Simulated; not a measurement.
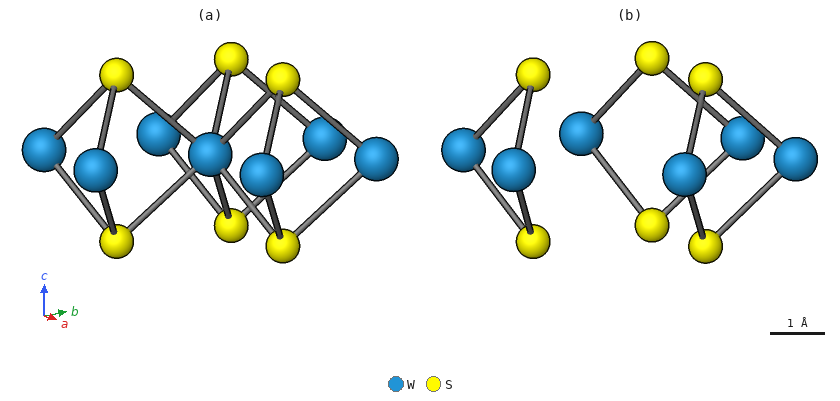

Left: perfect WS2. Right: the same region with one point defect, after relaxing the atoms in a supercell of 48 sites. Style: ball-and-stick. Shown: the atoms within 3.8 Å of one point, slightly off an axis.

Theory: DFT PBE, scalar-relativistic, plane waves, PAW. (plane-wave cutoff 420 eV; k-point mesh 2 × 2 × 2; occupations gaussian; smearing width 0.01 eV; mesh shifted by (0.5, 0.5, 0.5); collinear spin) The cell is small and the k-mesh coarse, so the numbers are rough. The axes drawn are those of the host's conventional cell.

> Which defect is it?

A tungsten atom is taken out (a vacancy).

The charge state of the cell is 0.

> What does the relaxation do around it?

Around the empty W site the host had 6 S at 2.42 Å; after relaxation the nearest atoms are 6 S at 2.47 to 2.48 Å. Of the host's atoms, a sulfur atom moves furthest from its site, by 0.07 Å. The cell ends without a net magnetic moment. Relaxing the atoms from the host's sites lowers the energy by 0.25 eV. At a tolerance of 0.02 Å the relaxed supercell has space group R3m.

Wall times, where recorded: PBE single point (48 atoms), 56 s; PBE relaxation (47 atoms), 11 min. They ran on 4 threads of Arm Neoverse N1. Each time covers all that its run computed. The machines were shared, so the times are rough. The program was a development build.
